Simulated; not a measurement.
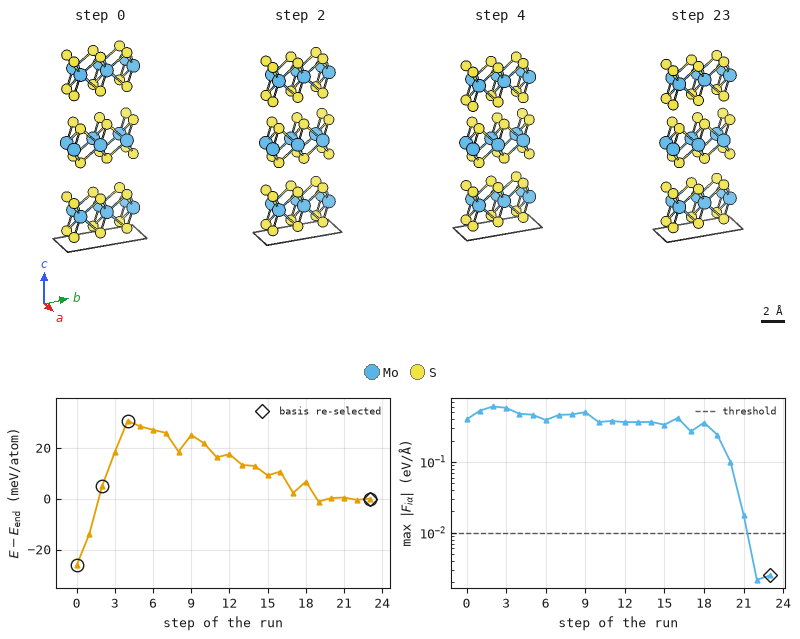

Frames of a relaxation of crystalline MoS$_{2}$ (set up in P-6m2), marked on the history of the run. The picture is a ball-and-stick view of the 2 × 3 repeat of the cell, outlined in the plane, without the vacuum, seen slightly off an axis.

The run lets cell and atoms move.

All numbers below come from Kohn-Sham DFT of a periodic cell, LDA, built-in PAW.

Input file:
```yaml
crystal:
  lattice:
    - [3.1840155185, 0.0, 0.0]
    - [-1.5920077592, 2.757438325, 0.0]
    - [0.0, 0.0, 28.3873198]
  atoms:
    - { symbol: Mo, position: [0.3333333333, 0.6666666667, 0.22816477] }
    - { symbol: Mo, position: [0.3333333333, 0.6666666667, 0.77183523] }
    - { symbol: Mo, position: [0.6666666667, 0.3333333333, 0.0] }
    - { symbol: S, position: [0.6666666667, 0.3333333333, 0.17349309] }
    - { symbol: S, position: [0.6666666667, 0.3333333333, 0.71718751] }
    - { symbol: S, position: [0.3333333333, 0.6666666667, 0.94533412] }
    - { symbol: S, position: [0.6666666667, 0.3333333333, 0.28281249] }
    - { symbol: S, position: [0.6666666667, 0.3333333333, 0.82650691] }
    - { symbol: S, position: [0.3333333333, 0.6666666667, 0.05466588] }
hamiltonian:
  xc: lda
  pseudopotentials: { kind: paw }
kpoints:
  mp_grid: { grid: [7, 7, 1] }
scf:
  occupations: { method: fermi_dirac, width: 0.05 }
output:
  forces: true
  stress: true
  eigenvalues: true
  write_density: true
  write_potential: true
  elf: true
  volumetric_format: npy
relax:
  f_tol: 0.01
  max_steps: 40
  cell: { stress_tol: 0.05, p_target: 10.0 }
```

Command:
```bash
dft run input.yaml --threads 4 --pin off --max-ram 11264MiB --backend cpu --events-out ev --progress --plain --runs-dir out
```

Q: Describe the path.

A: The largest moves, 0.87 Å, are those of S atoms. Largest moves by element: S 0.87 Å, Mo 0.86 Å. In the plane the drawn cell goes a 6.368 → 6.097 Å (−4.3 %), b 9.552 → 9.146 Å (−4.3 %). Among the contacts that change: Mo–Mo 3.184 → 3.049 Å, Mo–S 2.406 → 2.354 Å. Among the angles between lasting bonds that change: S–Mo–S 80.3° → 83.2°, Mo–S–Mo 82.9° → 80.7°, S–Mo–S 82.9° → 80.7°. The space group stays P-6m2 (No. 187). After 22 accepted moves (23 points after the start) the energy has risen by 26.2 meV per atom. Largest force component: 0.4 eV/Å at the start, 0.0025 eV/Å at the end. The SCF was repeated once at an unchanged geometry on a basis and grid sized afresh for the cell, which shifted the energy by 0.4 meV per atom at most. Energy changes below include the shifts from bases selected anew. From step 0 to 2: Mo and S atoms move most (0.60 Å), energy +31.2 meV per atom. From step 2 to 4: Mo and S atoms move most (0.43 Å), energy +25.6 meV per atom. From step 4 to 23: Mo and S atoms move most (0.15 Å), energy −30.7 meV per atom.

```csv
step,"E − E(0), meV/atom","largest force component, eV/Å",note
0,0.00,0.3961,
1,12.45,0.5262,
2,31.23,0.6052,
3,44.62,0.5778,
4,56.87,0.4770,
5,54.68,0.4622,
6,53.34,0.3887,
7,52.16,0.4600,
8,44.78,0.4664,
9,51.32,0.5033,
10,48.07,0.3639,
11,42.52,0.3779,
12,43.78,0.3635,
13,39.52,0.3641,
14,39.13,0.3656,
15,35.39,0.3338,
16,36.93,0.4171,
17,28.49,0.2683,
18,32.98,0.3581,
19,25.11,0.2410,
20,26.51,0.1001,
21,26.71,0.0178,
22,25.77,0.0022,
23,26.21,0.0025,"same geometry, new basis"
```

Limits of the set-up: without a dispersion correction the spacing of layers or molecules that only dispersion holds together is unreliable.

Time and hardware: the LDA cell relaxation behind this (9 atoms in its input) took 73 s on 4 threads of Arm Neoverse V2, with a peak memory of 0.57 GiB. The host was shared, and the program was a development build.
